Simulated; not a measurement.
SrFe₂As₂: several calculations on one system

Part 1: Relaxation

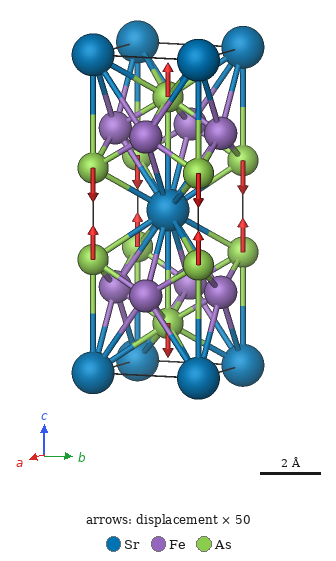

A relaxation of a crystal of SrFe2As2 (set up in I4/mmm). The starting structure is drawn; red arrows show the displacements (the part carried along by the change of the cell is left out), 50 times their true length.

A ball-and-stick model of the conventional cell (2 times the calculation's cell), seen slightly off an axis. Lengths and directions refer to the drawn axes.

Case: volume × 0.94, shape and atoms relaxed.

Computed with DFT PBEsol, scalar-relativistic, plane waves, PAW.

The input:
```yaml
crystal:
  lattice:
    - [-1.9368162427, 1.9368162427, 5.426836014]
    - [1.9368162427, -1.9368162427, 5.426836014]
    - [1.9368162427, 1.9368162427, -5.426836014]
  atoms:
    - { symbol: Sr, position: [0.0, 0.0, 0.0] }
    - { symbol: Fe, position: [0.25, 0.75, 0.5] }
    - { symbol: Fe, position: [0.75, 0.25, 0.5] }
    - { symbol: As, position: [0.3559605147, 0.3559605147, 0.0] }
    - { symbol: As, position: [0.6440394853, 0.6440394853, 0.0] }
basis:
  ecutwfc: 420
kpoints:
  mp_grid: { grid: [12, 12, 12] }
hamiltonian:
  xc: pbesol
scf:
  occupations: { method: gaussian, width: 0.1 }
output:
  forces: true
  stress: true
  eigenvalues: true
  write_density: true
  write_potential: true
  elf: true
  volumetric_format: npy
relax:
  adjacent_minimum: "off"
  f_tol: 0.01
  max_steps: 30
  cell: { stress_tol: 0.1, fix: [volume] }
```

Run as
```bash
dft run input.yaml --threads 1 --pin off --max-ram 2560MiB --backend cpu --events-out ev --progress --plain --runs-dir out
```

What did the optimiser do to the structure, and how much energy did it gain?

After 3 accepted moves (4 points after the start) the energy has fallen by 17.3 meV per cell of the calculation. Largest force component: 0.34 eV/Å at the start, 0.0016 eV/Å at the end. The pressure goes from 6.80 to 4.62 GPa. The SCF was repeated once at an unchanged geometry on a basis and grid sized afresh for the cell, which shifted the energy by 0.1 meV per cell of the calculation at most. The largest moves relative to the cell, 0.024 Å, are those of As4 and As5. As5 goes along −c. Fe and Sr stay in place. The drawn cell changes at constant volume: a = b 3.874 → 3.921 Å (+1.2 %), c 10.854 → 10.591 Å (−2.4 %). Near-neighbour distances that change, for instance: Sr1–As4 3.863 → 3.794 Å, Sr1–Fe2 3.334 → 3.295 Å, Fe2–As4 2.253 → 2.271 Å. The space group stays I4/mmm (No. 139). The run took 3.7 min on 1 thread of Arm Neoverse V1 (shared host), peak memory 0.72 GiB.

Limits of the set-up: an element that often carries a moment was run without spin polarisation.

Part 2: Relaxation

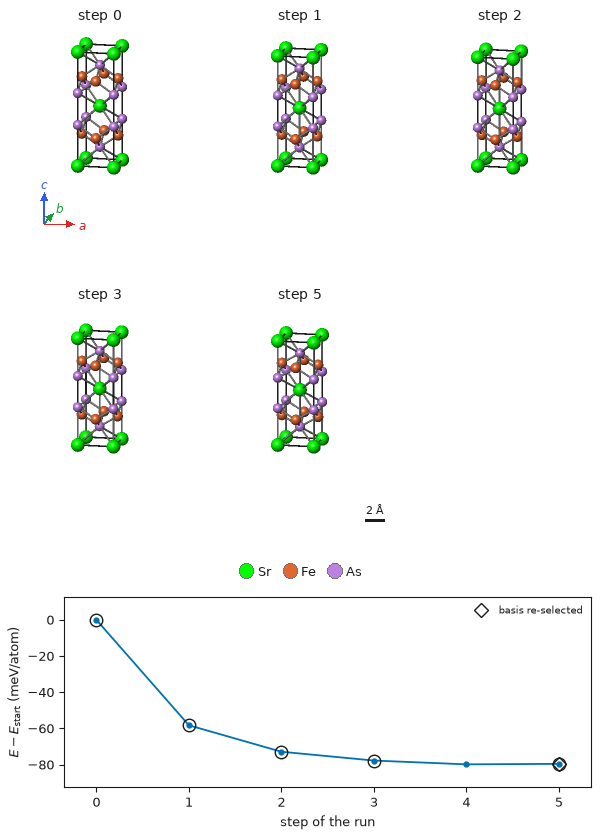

Frames of a relaxation of a crystal of SrFe$_{2}$As$_{2}$ (set up in I4/mmm) (coarse preliminary run), marked on the history of the run. The picture is a ball-and-stick view of the conventional cell (2 times the calculation's cell), seen slightly off an axis. Lengths and directions refer to the drawn axes.

These are results of DFT PBEsol, scalar-relativistic, plane waves, PAW, not measurements.

The input:
```yaml
crystal:
  lattice:
    - [-1.96215, 1.96215, 6.1822]
    - [1.96215, -1.96215, 6.1822]
    - [1.96215, 1.96215, -6.1822]
  atoms:
    - { symbol: Sr, position: [0.0, 0.0, 0.0] }
    - { symbol: Fe, position: [0.25, 0.75, 0.5], spin: 0.71 }
    - { symbol: Fe, position: [0.75, 0.25, 0.5], spin: 0.71 }
    - { symbol: As, position: [0.36, 0.36, 0.0] }
    - { symbol: As, position: [0.64, 0.64, 0.0] }
basis:
  ecutwfc: 420
kpoints:
  mp_grid: { grid: [8, 8, 8] }
hamiltonian:
  xc: pbesol
scf:
  occupations: { method: gaussian, width: 0.1 }
output:
  forces: true
  stress: true
  eigenvalues: true
  populations: true
magnetization:
  spin_polarized: true
relax:
  adjacent_minimum: "off"
  f_tol: 0.05
  max_steps: 80
  cell: { stress_tol: 0.5 }
```

Launched with:
```bash
dft run input.yaml --threads 1 --pin off --max-ram 2560MiB --backend cpu --events-out ev --progress --plain --runs-dir out
```

Q: What happens along the run?

A: The largest moves relative to the cell, 0.070 Å, are those of As4 and As5. As4 goes along −c. Fe and Sr stay in place. The volume changes by −8.9 %, with a = b 3.924 → 3.920 Å (−0.1 %), c 12.364 → 11.282 Å (−8.8 %). Among the contacts that change: Sr1–As4 4.451 → 3.992 Å, Fe2–As4 2.387 → 2.283 Å, Sr1–As4 (another image) 3.271 → 3.225 Å. Among the angles between lasting bonds that change: As4–Fe3–As4 110.5° → 118.3°, As4–Fe3–As5 108.9° → 105.3°. The space group stays I4/mmm (No. 139). Over 4 accepted moves (5 points after the start) the energy falls by 79.5 meV per atom. Largest force component: 1.4 eV/Å at the start, 0.031 eV/Å at the end. Pressure: −9.25 GPa at the start and 0.04 GPa at the end. The SCF was repeated once at an unchanged geometry on a basis and grid sized afresh for the cell, which shifted the energy by 0.3 meV per atom at most. The program noted that the starting moments weren't kept. From step 0 to 1: volume −7.4 %, energy −58.2 meV per atom. From step 1 to 2: As atoms move most (0.08 Å), volume −1.0 %, energy −14.6 meV per atom. From step 2 to 3: As atoms move most (0.02 Å), volume −0.2 %, energy −4.9 meV per atom. From step 3 to 5: volume −0.5 %, energy −1.8 meV per atom.

```csv
step,"E − E(0), meV/atom","largest force component, eV/Å","pressure, GPa","volume, Å³/atom",note
0,0.00,1.3725,-9.25,19.041,
1,-58.24,0.8848,-2.33,17.629,
2,-72.85,0.2732,1.46,17.455,
3,-77.72,0.0356,0.43,17.427,
4,-79.82,0.0311,0.04,17.338,
5,-79.55,0.0313,0.04,17.338,"same geometry, new basis"
```

Part 3: A change

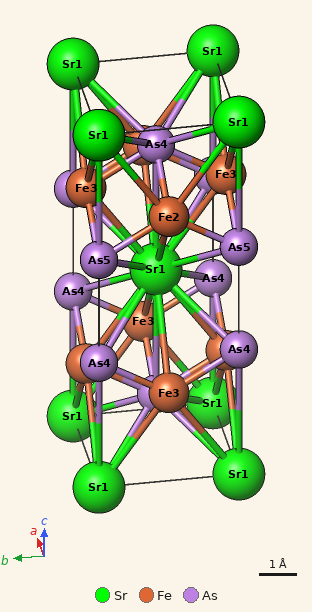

Reference structure: crystalline SrFe₂As₂ (set up in I4/mmm). The picture is a ball-and-stick view of the conventional cell (2 times the calculation's cell), seen from a free direction. Lengths and directions refer to the drawn axes.

Theory: DFT PBEsol, scalar-relativistic, plane waves, PAW. Settings: plane-wave cutoff 420 eV; k-point mesh 12 × 12 × 12; occupations gaussian; smearing width 0.1 eV; no spin polarisation.

Change: The volume is changed by −6.0 %. The cell's shape and the atoms are relaxed at that volume.

What is the effect?

Answer. The energy rises by 14.8 meV per atom. The pressure goes from 0.0 to 4.6 GPa. The volume changes by −6.0 %, with a = b unchanged at 3.921 Å, c 11.268 → 10.591 Å (−6.0 %). The largest moves relative to the cell, 0.044 Å, are those of As4 and As5. As4 goes along +c. Fe and Sr stay in place. Some distances before and after: As–Sr 3.989 → 3.794 Å, Fe–Sr 3.432 → 3.295 Å, As–Sr 3.224 → 3.153 Å, As–Fe 2.284 → 2.271 Å. The space group stays I4/mmm (No. 139).

The changed structure in the same view:

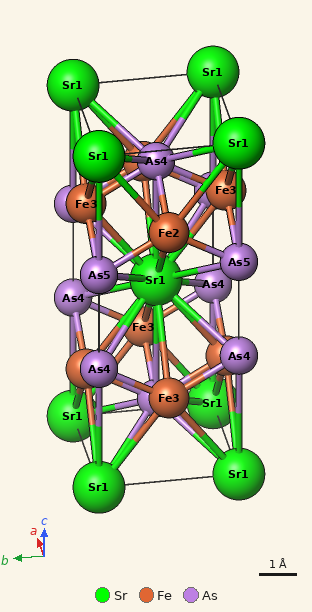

Limits of the set-up: an element that often carries a moment was run without spin polarisation.
